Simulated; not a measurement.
**Geometry relaxation of AlN (part 3 of 3)**

The same run, continued: AlN (slab, 24 atoms in the cell); DFT PBE+D3(BJ), scalar-relativistic, plane waves, PAW, no spin polarisation; cutoff 420 eV, 5×6×1 k-mesh, Gaussian smearing of 0.05 eV. The structure derives from an entry of the Crystallography Open Database. The input holds or restrains some coordinates. It belongs to a series of runs on one base structure; here: clean slab, lower half held.

Geometry of the input (Å; fractional positions):
```
6.2188  0.0000  0.0000
0.0000  4.9788  0.0000
0.0000  0.0000  23.2833
Al 0.5000  0.9984  0.3651
Al 0.0000  0.9984  0.3651
N  0.5000  0.6166  0.3651
N  0.0000  0.6166  0.3651
Al 0.7500  0.4984  0.4036
Al 0.2500  0.4984  0.4036
N  0.7500  0.1166  0.4036
N  0.2500  0.1166  0.4036
Al 0.7500  0.9984  0.4807
Al 0.2500  0.9984  0.4807
N  0.7500  0.6166  0.4807
N  0.2500  0.6166  0.4807
Al 0.0000  0.4984  0.5193
Al 0.5000  0.4984  0.5193
N  0.0000  0.1166  0.5193
N  0.5000  0.1166  0.5193
Al 0.0000  0.9984  0.5964
Al 0.5000  0.9984  0.5964
N  0.0000  0.6166  0.5964
N  0.5000  0.6166  0.5964
Al 0.2500  0.4984  0.6349
Al 0.7500  0.4984  0.6349
N  0.2500  0.1166  0.6349
N  0.7500  0.1166  0.6349
```

Output, continued:
```
  k-point 2: bands = ["-15.9216", "-15.4390", "-14.7679", "-14.6869", "-14.6182", "-14.5906", "-14.1288", "-13.9272", "-13.6055", "-13.1820", "-13.0869", "-12.6159", "-6.7954", "-6.7018", "-6.5562", "-6.4004", "-6.3768", "-5.9136", "-5.8730", "-5.7456", "-5.5226", "-5.4367", "-4.1095", "-4.1081", "-3.9251", "-3.5906", "-3.4906", "-3.2816", "-3.2540", "-3.2077", "-3.1105", "-2.9077", "-2.8734", "-2.8706", "-2.3918", "-2.3266", "-2.3082", "-2.1616", "-2.1173", "-2.0955", "-2.0653", "-1.9956", "-1.4111", "-1.2742", "-1.0104", "-1.0019", "-0.8507", "-0.7120", "1.1541", "2.1419", "2.4077", "2.9703", "4.0906", "4.2020", "4.5484", "4.6102", "4.7238", "4.8548", "4.9218", "5.1214", "5.2307", "5.6044", "5.6104", "5.6258", "5.6974", "6.1173", "6.3794", "6.8193", "6.8919", "6.9729", "7.1060", "7.2499"]
  k-point 11: bands = ["-15.3471", "-15.2099", "-15.0502", "-14.9206", "-14.6386", "-14.4766", "-14.4338", "-14.2467", "-13.4737", "-13.2868", "-13.0677", "-12.8561", "-6.1790", "-6.1745", "-6.0914", "-6.0569", "-5.9895", "-5.9097", "-5.4021", "-5.3619", "-5.2573", "-5.2531", "-4.8474", "-4.7807", "-4.3984", "-4.2646", "-4.0720", "-4.0088", "-3.1838", "-3.1649", "-3.1250", "-3.0500", "-2.5957", "-2.5175", "-2.4670", "-2.4462", "-2.3919", "-2.2855", "-2.2404", "-2.1306", "-2.0727", "-2.0204", "-1.9323", "-1.7981", "-1.0162", "-0.9865", "-0.7948", "-0.7166", "1.4270", "1.7644", "2.7871", "3.0254", "4.6452", "4.8680", "4.9376", "5.1647", "5.1983", "5.5173", "5.5267", "5.5889", "5.7931", "5.8710", "5.9919", "6.2016", "6.2579", "6.4409", "6.7243", "6.7804", "6.8813", "6.9274", "7.0228", "7.2596"]
--- Relaxed structure (6 steps of the walk, 6 accepted, 0 SCFs on fresh bases) ---
  F+E_penalty+E_count = -11086.51144881 eV   max|allowed force component| = 3.379e-3 eV/Å
  atoms:
    - { symbol: Al, position: [0.5, 0.9984424904, 0.3650688923] }
    - { symbol: Al, position: [0.0, 0.9984424904, 0.3650688923] }
    - { symbol: N, position: [0.5, 0.6165575096000001, 0.3650688923] }
    - { symbol: N, position: [0.0, 0.6165575096000001, 0.3650688923] }
    - { symbol: Al, position: [0.7500000000000001, 0.49844249040000005, 0.40362063740000004] }
    - { symbol: Al, position: [0.25, 0.49844249040000005, 0.40362063740000004] }
    - { symbol: N, position: [0.7500000000000001, 0.11655750960000001, 0.40362063740000004] }
    - { symbol: N, position: [0.25, 0.11655750960000001, 0.40362063740000004] }
    - { symbol: Al, position: [0.7500000000000001, 0.9984424904, 0.48072412750000004] }
    - { symbol: Al, position: [0.25, 0.9984424904, 0.48072412750000004] }
    - { symbol: N, position: [0.7500000000000001, 0.6165575096000001, 0.48072412750000004] }
    - { symbol: N, position: [0.25, 0.6165575096000001, 0.48072412750000004] }
    - { symbol: Al, position: [-3.4840489702347817e-35, 0.4965493857570716, 0.5172165720137663] }
    - { symbol: Al, position: [0.5, 0.4965493857570716, 0.5172165720137663] }
    - { symbol: N, position: [-1.5484662089932363e-35, 0.11619301329269255, 0.5181735879634818] }
    - { symbol: N, position: [0.5, 0.11619301329269255, 0.5181735879634818] }
    - { symbol: Al, position: [1.8581594507918837e-34, 1.0043842864296466, 0.5992730921051617] }
    - { symbol: Al, position: [0.5, 1.0043842864296466, 0.5992730921051617] }
    - { symbol: N, position: [1.8581594507918837e-34, 0.6226538856677816, 0.5964637811442983] }
    - { symbol: N, position: [0.5, 0.6226538856677816, 0.5964637811442983] }
    - { symbol: Al, position: [0.25, 0.4727202212325632, 0.6237380277816192] }
    - { symbol: Al, position: [0.7500000000000001, 0.4727202212325632, 0.6237380277816192] }
    - { symbol: N, position: [0.25, 0.11990578794129325, 0.6329377170540282] }
    - { symbol: N, position: [0.7500000000000001, 0.11990578794129325, 0.6329377170540282] }
```

Trajectory as extended XYZ (Å, eV, eV/Å), 6 frames, from step=1 to step=6:
```
24
Lattice="6.2188 0.0000 0.0000 0.0000 4.9788 0.0000 0.0000 0.0000 23.2833" Properties=species:S:1:pos:R:3:forces:R:3 step=1 energy=-11085.54394
Al    3.1094    4.9710    8.5000    0.0000  -1.8282   1.8602
Al    0.0000    4.9710    8.5000    0.0000  -1.8282   1.8602
N     3.1094    3.0697    8.5000    0.0000   0.8075   0.3210
N     0.0000    3.0697    8.5000    0.0000   0.8075   0.3210
Al    4.6641    2.4816    9.3976    0.0000   1.0493  -1.5937
Al    1.5547    2.4816    9.3976    0.0000   1.0493  -1.5937
N     4.6641    0.5803    9.3976    0.0000   0.3253  -1.2334
N     1.5547    0.5803    9.3976    0.0000   0.3253  -1.2334
Al    4.6641    4.9710   11.1928    0.0000  -0.2987   0.3681
Al    1.5547    4.9710   11.1928    0.0000  -0.2987   0.3681
N     4.6641    3.0697   11.1928    0.0000  -0.0551   0.7072
N     1.5547    3.0697   11.1928    0.0000  -0.0551   0.7072
Al    0.0000    2.4816   12.0904    0.0000  -0.2987  -0.3681
Al    3.1094    2.4816   12.0904    0.0000  -0.2987  -0.3681
N     0.0000    0.5803   12.0904    0.0000  -0.0551  -0.7072
N     3.1094    0.5803   12.0904    0.0000  -0.0551  -0.7072
Al    0.0000    4.9710   13.8857    0.0000   1.0493   1.5937
Al    3.1094    4.9710   13.8857    0.0000   1.0493   1.5937
N     0.0000    3.0697   13.8857    0.0000   0.3253   1.2334
N     3.1094    3.0697   13.8857    0.0000   0.3253   1.2334
Al    1.5547    2.4816   14.7833    0.0000  -1.8282  -1.8602
Al    4.6641    2.4816   14.7833    0.0000  -1.8282  -1.8602
N     1.5547    0.5803   14.7833    0.0000   0.8075  -0.3210
N     4.6641    0.5803   14.7833    0.0000   0.8075  -0.3210
24
Lattice="6.2188 0.0000 0.0000 0.0000 4.9788 0.0000 0.0000 0.0000 23.2833" Properties=species:S:1:pos:R:3:forces:R:3 step=2 energy=-11086.20735
Al    3.1094    4.9710    8.5000    0.0000  -1.8287   1.8548
Al    0.0000    4.9710    8.5000    0.0000  -1.8287   1.8548
N     3.1094    3.0697    8.5000    0.0000   0.8061   0.3215
N     0.0000    3.0697    8.5000    0.0000   0.8061   0.3215
Al    4.6641    2.4816    9.3976    0.0000   1.0523  -1.6207
Al    1.5547    2.4816    9.3976    0.0000   1.0523  -1.6207
N     4.6641    0.5803    9.3976    0.0000   0.3210  -1.2336
N     1.5547    0.5803    9.3976    0.0000   0.3210  -1.2336
Al    4.6641    4.9710   11.1928    0.0000  -0.3461   0.4302
Al    1.5547    4.9710   11.1928    0.0000  -0.3461   0.4302
N     4.6641    3.0697   11.1928    0.0000  -0.0688   0.5190
N     1.5547    3.0697   11.1928    0.0000  -0.0688   0.5190
Al    0.0000    2.4765   12.0710    0.0000  -0.0444  -0.4949
Al    3.1094    2.4765   12.0710    0.0000  -0.0444  -0.4949
N     0.0000    0.5771   12.0878    0.0000   0.1543  -0.4824
N     3.1094    0.5771   12.0878    0.0000   0.1543  -0.4824
Al    0.0000    5.0245   13.9218    0.0000   0.1934   0.9234
Al    3.1094    5.0245   13.9218    0.0000   0.1934   0.9234
N     0.0000    3.1203   13.8524    0.0000  -0.2375   1.0275
N     3.1094    3.1203   13.8524    0.0000  -0.2375   1.0275
Al    1.5547    2.4224   14.6241    0.0000  -1.1090  -0.6744
Al    4.6641    2.4224   14.6241    0.0000  -1.1090  -0.6744
N     1.5547    0.5761   14.8074    0.0000   1.1074  -0.5706
N     4.6641    0.5761   14.8074    0.0000   1.1074  -0.5706
24
Lattice="6.2188 0.0000 0.0000 0.0000 4.9788 0.0000 0.0000 0.0000 23.2833" Properties=species:S:1:pos:R:3:forces:R:3 step=3 energy=-11086.45635
Al    3.1094    4.9710    8.5000    0.0000  -1.8161   1.8687
Al    0.0000    4.9710    8.5000    0.0000  -1.8161   1.8687
N     3.1094    3.0697    8.5000    0.0000   0.8018   0.3418
N     0.0000    3.0697    8.5000    0.0000   0.8018   0.3418
Al    4.6641    2.4816    9.3976    0.0000   1.0249  -1.6899
Al    1.5547    2.4816    9.3976    0.0000   1.0249  -1.6899
N     4.6641    0.5803    9.3976    0.0000   0.3186  -1.2885
N     1.5547    0.5803    9.3976    0.0000   0.3186  -1.2885
Al    4.6641    4.9710   11.1928    0.0000  -0.3130   0.4129
Al    1.5547    4.9710   11.1928    0.0000  -0.3130   0.4129
N     4.6641    3.0697   11.1928    0.0000   0.0152   0.4476
N     1.5547    3.0697   11.1928    0.0000   0.0152   0.4476
Al    0.0000    2.4771   12.0501    0.0000   0.0768   0.0084
Al    3.1094    2.4771   12.0501    0.0000   0.0768   0.0084
N     0.0000    0.5825   12.0705    0.0000   0.0058  -0.0221
N     3.1094    0.5825   12.0705    0.0000   0.0058  -0.0221
Al    0.0000    5.0378   13.9592    0.0000  -0.5201   0.1428
Al    3.1094    5.0378   13.9592    0.0000  -0.5201   0.1428
N     0.0000    3.1043   13.8931    0.0000   0.2358   0.0654
N     3.1094    3.1043   13.8931    0.0000   0.2358   0.0654
Al    1.5547    2.3471   14.5365    0.0000   1.0205  -0.1598
Al    4.6641    2.3471   14.5365    0.0000   1.0205  -0.1598
N     1.5547    0.6275   14.7676    0.0000  -0.8498  -0.1255
N     4.6641    0.6275   14.7676    0.0000  -0.8498  -0.1255
24
Lattice="6.2188 0.0000 0.0000 0.0000 4.9788 0.0000 0.0000 0.0000 23.2833" Properties=species:S:1:pos:R:3:forces:R:3 step=4 energy=-11086.50944
Al    3.1094    4.9710    8.5000    0.0000  -1.8107   1.8744
Al    0.0000    4.9710    8.5000    0.0000  -1.8107   1.8744
N     3.1094    3.0697    8.5000    0.0000   0.8002   0.3483
N     0.0000    3.0697    8.5000    0.0000   0.8002   0.3483
Al    4.6641    2.4816    9.3976    0.0000   1.0143  -1.7063
Al    1.5547    2.4816    9.3976    0.0000   1.0143  -1.7063
N     4.6641    0.5803    9.3976    0.0000   0.3192  -1.3048
N     1.5547    0.5803    9.3976    0.0000   0.3192  -1.3048
Al    4.6641    4.9710   11.1928    0.0000  -0.2907   0.3858
Al    1.5547    4.9710   11.1928    0.0000  -0.2907   0.3858
N     4.6641    3.0697   11.1928    0.0000   0.0065   0.4630
N     1.5547    3.0697   11.1928    0.0000   0.0065   0.4630
Al    0.0000    2.4777   12.0479    0.0000  -0.0679  -0.0783
Al    3.1094    2.4777   12.0479    0.0000  -0.0679  -0.0783
N     0.0000    0.5791   12.0684    0.0000   0.0353  -0.0495
N     3.1094    0.5791   12.0684    0.0000   0.0353  -0.0495
Al    0.0000    5.0037   13.9522    0.0000  -0.0165   0.0761
Al    3.1094    5.0037   13.9522    0.0000  -0.0165   0.0761
N     0.0000    3.1028   13.8872    0.0000  -0.0394   0.0296
N     3.1094    3.1028   13.8872    0.0000  -0.0394   0.0296
Al    1.5547    2.3520   14.5216    0.0000   0.0114   0.0366
Al    4.6641    2.3520   14.5216    0.0000   0.0114   0.0366
N     1.5547    0.5952   14.7456    0.0000   0.0399  -0.0737
N     4.6641    0.5952   14.7456    0.0000   0.0399  -0.0737
24
Lattice="6.2188 0.0000 0.0000 0.0000 4.9788 0.0000 0.0000 0.0000 23.2833" Properties=species:S:1:pos:R:3:forces:R:3 step=5 energy=-11086.51085
Al    3.1094    4.9710    8.5000    0.0000  -1.8085   1.8763
Al    0.0000    4.9710    8.5000    0.0000  -1.8085   1.8763
N     3.1094    3.0697    8.5000    0.0000   0.7991   0.3499
N     0.0000    3.0697    8.5000    0.0000   0.7991   0.3499
Al    4.6641    2.4816    9.3976    0.0000   1.0143  -1.7223
Al    1.5547    2.4816    9.3976    0.0000   1.0143  -1.7223
N     4.6641    0.5803    9.3976    0.0000   0.3187  -1.3154
N     1.5547    0.5803    9.3976    0.0000   0.3187  -1.3154
Al    4.6641    4.9710   11.1928    0.0000  -0.3209   0.3672
Al    1.5547    4.9710   11.1928    0.0000  -0.3209   0.3672
N     4.6641    3.0697   11.1928    0.0000  -0.0040   0.4512
N     1.5547    3.0697   11.1928    0.0000  -0.0040   0.4512
Al    0.0000    2.4706   12.0411    0.0000   0.0249   0.0251
Al    3.1094    2.4706   12.0411    0.0000   0.0249   0.0251
N     0.0000    0.5792   12.0640    0.0000  -0.0269   0.0399
N     3.1094    0.5792   12.0640    0.0000  -0.0269   0.0399
Al    0.0000    4.9993   13.9580    0.0000   0.0201  -0.0786
Al    3.1094    4.9993   13.9580    0.0000   0.0201  -0.0786
N     0.0000    3.1003   13.8888    0.0000  -0.0080  -0.0029
N     3.1094    3.1003   13.8888    0.0000  -0.0080  -0.0029
Al    1.5547    2.3550   14.5244    0.0000  -0.0206  -0.0167
Al    4.6641    2.3550   14.5244    0.0000  -0.0206  -0.0167
N     1.5547    0.5979   14.7372    0.0000   0.0120   0.0261
N     4.6641    0.5979   14.7372    0.0000   0.0120   0.0261
24
Lattice="6.2188 0.0000 0.0000 0.0000 4.9788 0.0000 0.0000 0.0000 23.2833" Properties=species:S:1:pos:R:3:forces:R:3 step=6 energy=-11086.51145
Al    3.1094    4.9710    8.5000    0.0000  -1.8091   1.8757
Al    0.0000    4.9710    8.5000    0.0000  -1.8091   1.8757
N     3.1094    3.0697    8.5000    0.0000   0.7994   0.3494
N     0.0000    3.0697    8.5000    0.0000   0.7994   0.3494
Al    4.6641    2.4816    9.3976    0.0000   1.0149  -1.7190
Al    1.5547    2.4816    9.3976    0.0000   1.0149  -1.7190
N     4.6641    0.5803    9.3976    0.0000   0.3189  -1.3123
N     1.5547    0.5803    9.3976    0.0000   0.3189  -1.3123
Al    4.6641    4.9710   11.1928    0.0000  -0.3193   0.3616
Al    1.5547    4.9710   11.1928    0.0000  -0.3193   0.3616
N     4.6641    3.0697   11.1928    0.0000  -0.0052   0.4495
N     1.5547    3.0697   11.1928    0.0000  -0.0052   0.4495
Al    0.0000    2.4722   12.0425    0.0000   0.0001   0.0033
Al    3.1094    2.4722   12.0425    0.0000   0.0001   0.0033
N     0.0000    0.5785   12.0648    0.0000   0.0011  -0.0026
N     3.1094    0.5785   12.0648    0.0000   0.0011  -0.0026
Al    0.0000    5.0006   13.9530    0.0000  -0.0025  -0.0008
Al    3.1094    5.0006   13.9530    0.0000  -0.0025  -0.0008
N     0.0000    3.1001   13.8876    0.0000  -0.0008  -0.0005
N     3.1094    3.1001   13.8876    0.0000  -0.0008  -0.0005
Al    1.5547    2.3536   14.5227    0.0000  -0.0007  -0.0009
Al    4.6641    2.3536   14.5227    0.0000  -0.0007  -0.0009
N     1.5547    0.5970   14.7369    0.0000   0.0033  -0.0034
N     4.6641    0.5970   14.7369    0.0000   0.0033  -0.0034
```

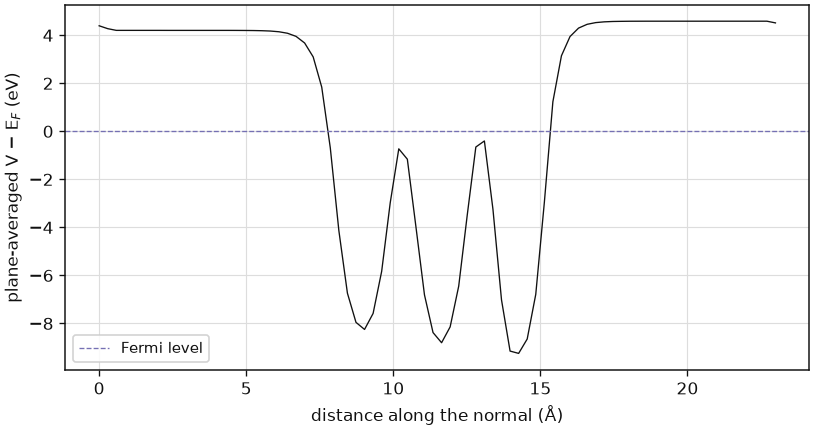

Plane average of the electrostatic potential energy of an electron across the cell, from the Fermi level. The vacuum level lies 4.59 eV above the Fermi level on the upper side and 4.20 eV on the lower.

A run of the PBE+D3(BJ) relaxation behind this (24 atoms in its input) took 69 s of wall time on 4 threads of Intel Xeon Platinum 8488C (Sapphire Rapids), with a peak memory of 1.6 GiB. Launch command: `dft run input.yaml --threads 4 --pin off --max-ram 10240MiB --backend cpu --events-out ev --progress --plain --runs-dir out`. The host was shared, and the program was a development build.
